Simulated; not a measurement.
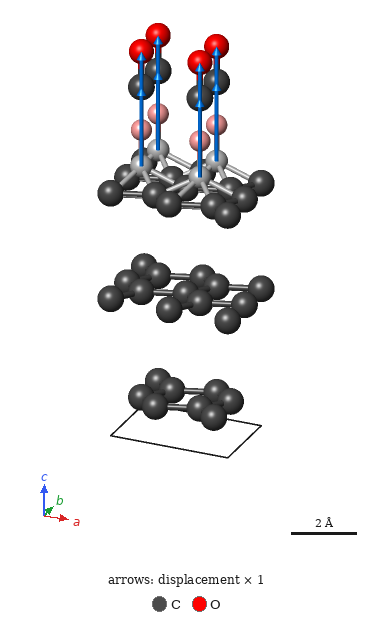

This is a constrained relaxation of a slab of composition C7O (cut from the R-3m phase). The starting structure is drawn faded, the final one solid; blue arrows show the displacements, at their true length.

The picture is a ball-and-stick view of the 2 × 2 repeat of the cell, outlined in the plane, without the vacuum, seen slightly off an axis.

Case: CO put at a hollow C-C site. The slab is the (0 0 1) face of C with CO on it. 2 atoms are held fixed.

Method: DFT PBE+D3(BJ), scalar-relativistic, plane waves, PAW.

Input file:
```yaml
crystal:
  lattice:
    - [2.4650495083, 0.0, 0.0]
    - [-1.2325247541, 2.1347954958, 0.0]
    - [0.0, 0.0, 26.8487123425]
  atoms:
    - { symbol: C, position: [0.6666666667, 0.3333333333, 0.3165887396] }
    - { symbol: C, position: [0.3333333333, 0.6666666667, 0.3166487054] }
    - { symbol: C, position: [0.3333333333, 0.6666666667, 0.4413079859] }
    - { symbol: C, position: [0.0, 0.0, 0.4413679518] }
    - { symbol: C, position: [0.0, 0.0, 0.5660272323] }
    - { symbol: C, position: [0.6666666667, 0.3333333333, 0.5660871981] }
    - { symbol: C, position: [0.3333333333, 0.6666666667, 0.5914142973] }
    - { symbol: O, position: [0.3333333333, 0.6666666667, 0.6342468914] }
basis:
  ecutwfc: 420
kpoints:
  mp_grid: { grid: [12, 12, 1] }
hamiltonian:
  xc: pbe
  dispersion: d3bj
scf:
  occupations: { method: gaussian, width: 0.05 }
output:
  forces: true
  eigenvalues: true
relax:
  adjacent_minimum: "off"
  f_tol: 0.03
  max_steps: 70
  constraints: [{ sites: [0, 1] }]
efield:
  axis: 3
  dipole_correction: true
  ramp_width: 0.04
```

Launched with:
```bash
dft run input.yaml --threads 1 --pin off --max-ram 2560MiB --backend cpu --events-out ev --progress --plain --runs-dir out
```

**Describe the change and its energy.**

After 16 geometry steps the energy has fallen by 11.783 eV per cell of the calculation. The largest force component goes from 8.7 to 0.028 eV/Å. The largest moves, 2.52 Å, are those of C7 and O8. C7 goes along the normal (+c). Largest moves by element: C 2.52 Å, O 2.50 Å. The cell stays as it was. Near-neighbour distances that change, for instance: C5–C7 1.578 → 3.470 Å, C7–O8 1.150 → 1.134 Å. Near contacts open: C5–C7 (1.58 → 3.47 Å), C6–C7 (1.58 → 3.47 Å). The run may lie on a higher electronic state than the lowest, so the end point isn't shown to be the ground-state structure.

Limits of the set-up: the periodic images lie only 2.5 Å apart, so the values are limited by the cell's size.

The PBE+D3(BJ) relaxation behind this (8 atoms in its input) needed 1.8 min of wall time on one thread of Intel Xeon Platinum 8488C (Sapphire Rapids), with a peak memory of 0.41 GiB. The host was shared, and the program was a development build.
